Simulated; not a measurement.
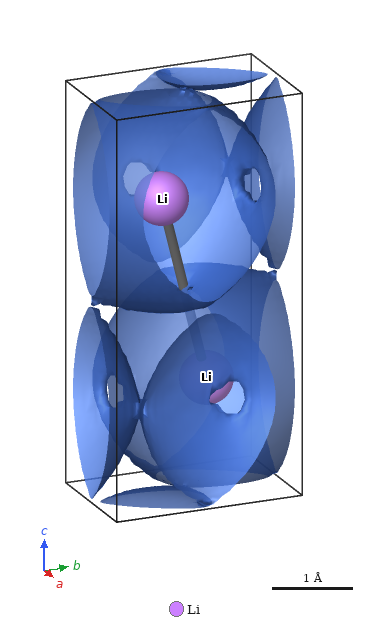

*Li. Isosurface of the ELF at 0.55 (blue), seen slightly off an axis. Only the valence region is drawn (cores and ρ < 0.01 e/Å³ removed). Sticks mark near contacts.*

Space group P6₃/mmc.

These are results of an electronic-structure code, DFT PBEsol, scalar-relativistic, plane waves, PAW, not measurements.

```
CELL_PARAMETERS angstrom
3.11100 0.00000 0.00000
-1.55550 2.69421 0.00000
0.00000 0.00000 5.09300
ATOMIC_POSITIONS crystal
Li 0.33333 0.66667 0.25000
Li 0.66667 0.33333 0.75000
```

Where are the electrons localised?

Answer. The ELF exceeds this value in one network that runs through the whole crystal, counted in one cell of 2 atoms. Regions shared between cells count once. There are no localised bonds or lone pairs at this value.

Values along some short contacts:
Li–Li (3.11 Å): the ELF reaches about 0.55 near the midpoint.

Does the calculation make it a metal, or give it a gap?

Answer. It is metallic or semimetallic at this level of theory: no gap opens.

Run time: a run of the PBEsol single point behind this (2 atoms in its input) took 5.1 s on one thread of Arm Neoverse V1, with a peak memory of 0.33 GiB. The host was shared, and the program was a development build.
